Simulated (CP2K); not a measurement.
# A series of single points on CSO

System: CSO (Cm, 3 atoms in the cell).
Method: Kohn-Sham DFT of a periodic cell, PBEsol, GTH-PBE with UZH-TZVP basis, no spin polarisation (CP2K 2026.2).

The 6 runs differ only in the geometry, by an even scaling of the cell at fixed fractional positions. The structure derives from a Materials Project entry.

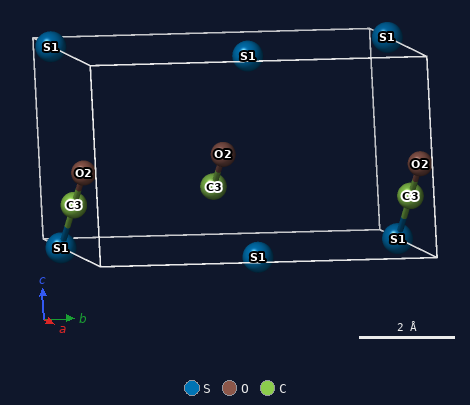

Figure 1. The structure of run 4 (ball-and-stick view of the cell 2 times as large as that of the calculation, set on its symmetry axes, seen slightly off an axis; bonded neighbours outside the cell are drawn too; atoms are numbered from 1 in the order of the input). An atom can appear more than once, as a periodic image.

### Input of run 4
```
&GLOBAL
  PROJECT cso_eos
  RUN_TYPE ENERGY_FORCE
  PRINT_LEVEL LOW
&END GLOBAL
&FORCE_EVAL
  METHOD QS
  STRESS_TENSOR ANALYTICAL
  &DFT
    BASIS_SET_FILE_NAME BASIS_MOLOPT_UZH
    POTENTIAL_FILE_NAME POTENTIAL_UZH
    WFN_RESTART_FILE_NAME previous-RESTART.kp
    &MGRID
      CUTOFF 600
      REL_CUTOFF 60
      NGRIDS 5
    &END MGRID
    &QS
      METHOD GPW
      EPS_DEFAULT 1.0E-10
    &END QS
    &KPOINTS
      SCHEME MONKHORST-PACK 7 7 7
      GAMMA_CENTERED T
      SYMMETRY T
      SYMMETRY_BACKEND SPGLIB
    &END KPOINTS
    &SCF
      SCF_GUESS RESTART
      EPS_SCF 1.0E-6
      MAX_SCF 100
      ADDED_MOS 12
      CHOLESKY OFF
      EPS_EIGVAL 1.0E-7
      &DIAGONALIZATION ON
        ALGORITHM STANDARD
      &END DIAGONALIZATION
      &MIXING ON
        METHOD BROYDEN_MIXING
        ALPHA 0.4
        BETA 1.5
        NBUFFER 8
      &END MIXING
      &SMEAR ON
        METHOD FERMI_DIRAC
        ELECTRONIC_TEMPERATURE 580.23
      &END SMEAR
    &END SCF
    &XC
      &XC_FUNCTIONAL
        &GGA_X_PBE_SOL
        &END GGA_X_PBE_SOL
        &GGA_C_PBE_SOL
        &END GGA_C_PBE_SOL
      &END XC_FUNCTIONAL
    &END XC
    &PRINT
      &KPOINTS ON
      &END KPOINTS
      &MULLIKEN ON
      &END MULLIKEN
      &MO ON
        ENERGIES T
        OCCUPATION_NUMBERS T
        &EACH
          QS_SCF 0
        &END EACH
        ADD_LAST NUMERIC
      &END MO
    &END PRINT
  &END DFT
  &SUBSYS
    &CELL
      ABC 4.4933160758 4.4933160759 4.2730847629
      ALPHA_BETA_GAMMA 97.3413263257 97.3413263250 108.7285576098
      PERIODIC XYZ
    &END CELL
    &COORD
      SCALED
      S   0.3116820000 0.3116820000 0.9985050000
      O   0.7837420000 0.7837420000 0.4364290000
      C   0.5803870000 0.5803870000 0.2483450000
    &END COORD
    &KIND S
      BASIS_SET TZVP-MOLOPT-PBE-GTH-q6
      POTENTIAL GTH-PBE-q6
    &END KIND
    &KIND O
      BASIS_SET TZVP-MOLOPT-PBE-GTH-q6
      POTENTIAL GTH-PBE-q6
    &END KIND
    &KIND C
      BASIS_SET TZVP-MOLOPT-PBE-GTH-q4
      POTENTIAL GTH-PBE-q4
    &END KIND
    &PRINT
      &ATOMIC_COORDINATES ON
      &END ATOMIC_COORDINATES
      &CELL ON
      &END CELL
    &END PRINT
  &END SUBSYS
  &PRINT
    &FORCES ON
    &END FORCES
    &STRESS_TENSOR ON
    &END STRESS_TENSOR
  &END PRINT
&END FORCE_EVAL
```

Command:
```bash
OMP_NUM_THREADS=1 cp2k.psmp -i cso_eos.inp -o cso_eos.out
```

Run 2 has the same physical settings and fractional positions; its lattice vectors (Å) are:
```
   4.403426    0.000000    0.000000
  -1.413874    4.170266    0.000000
  -0.535092   -0.746424    4.085648
```

### Results, with one run withheld

| run | volume per atom (Å³) | free energy per atom, from the lowest run given (meV) | pressure (GPa) | gap on the mesh (eV) |
| --- | --- | --- | --- | --- |
| 1 | 24.488 | 26.20 | 4.97 | 5.08 |
| 2 | 25.009 | ? | ? | ? |
| 3 | 25.530 | 4.10 | 1.93 | 4.98 |
| 4 | 26.572 | 0.00 | −0.59 | 4.87 |
| 5 | 27.093 | 3.70 | −1.67 | 4.82 |
| 6 | 27.614 | 10.78 | −2.66 | 4.76 |

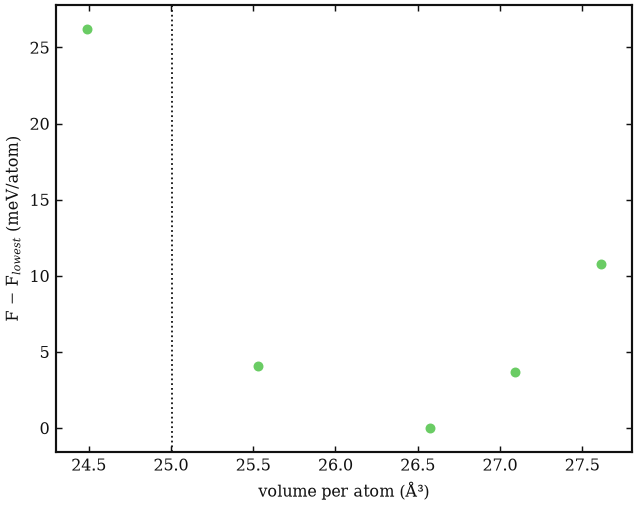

Figure 2. Free energy per atom of the runs given; the dotted line marks run 2.

Fit the runs given and predict run 2.

A cubic polynomial in V^(−2/3) (the Birch–Murnaghan form), fitted to the 5 runs given, misses them by under 0.01 meV per atom. With x = V^(−2/3) − 0.11331 Å⁻², it reads F = −0.41973 + 465.94 x + 8.7254e+05 x² − 8.2201e+05 x³ (meV per atom). At run 2 it gives 12.68 meV per atom, and the run itself gives 12.68. The slope of the fit gives a pressure −dF/dV of 3.37 GPa there, and the run prints 3.37 GPa. The fit has its minimum at 26.311 Å³ per atom, where V d²F/dV² gives 60.4 GPa. Cell shape and fractional positions are held, so this is the stiffness under even scaling; the relaxed bulk modulus wasn't computed and can be far lower in a crystal of layers, chains or molecules like this one. The gap on the mesh goes, without turning, from 5.08 eV in run 1 to 4.76 eV in run 6; run 2 has 5.03 eV. These are gaps of this functional on this mesh, which can miss the band edges; they aren't the measured gap.

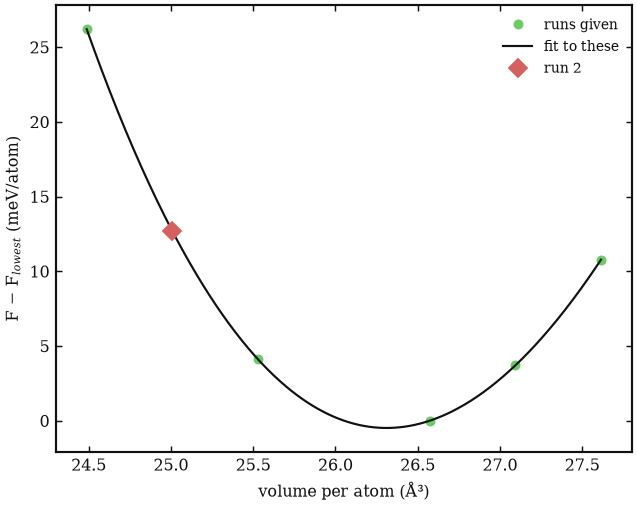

Figure 3. The fit and the withheld run.

### Some lines of the output (run 2)
```
[...]
 MO| Band gap:            0.220240 a.u.          5.993027 eV
 MO| Band gap:            0.209170 a.u.          5.691797 eV
 MO| Band gap:            0.194667 a.u.          5.297155 eV
 MO| Band gap:            0.192183 a.u.          5.229554 eV
 MO| Band gap:            0.205683 a.u.          5.596907 eV
 MO| Band gap:            0.223610 a.u.          6.084740 eV
 MO| Band gap:            0.228396 a.u.          6.214974 eV
 MO| Band gap:            0.206112 a.u.          5.608600 eV
 MO| Band gap:            0.199472 a.u.          5.427921 eV
 MO| Band gap:            0.191101 a.u.          5.200115 eV
 MO| Band gap:            0.193398 a.u.          5.262618 eV
 MO| Band gap:            0.204598 a.u.          5.567396 eV
 MO| Band gap:            0.214663 a.u.          5.841283 eV
 MO| Band gap:            0.214082 a.u.          5.825478 eV
```

Timing: 6 timed runs behind this (PBEsol single point; inputs of 3 atoms) took 27 to 33 s of wall time each (median 30 s), on one thread of Intel Xeon Platinum 8259CL (Skylake/Cascade Lake). The hosts were shared, so the times are rough.
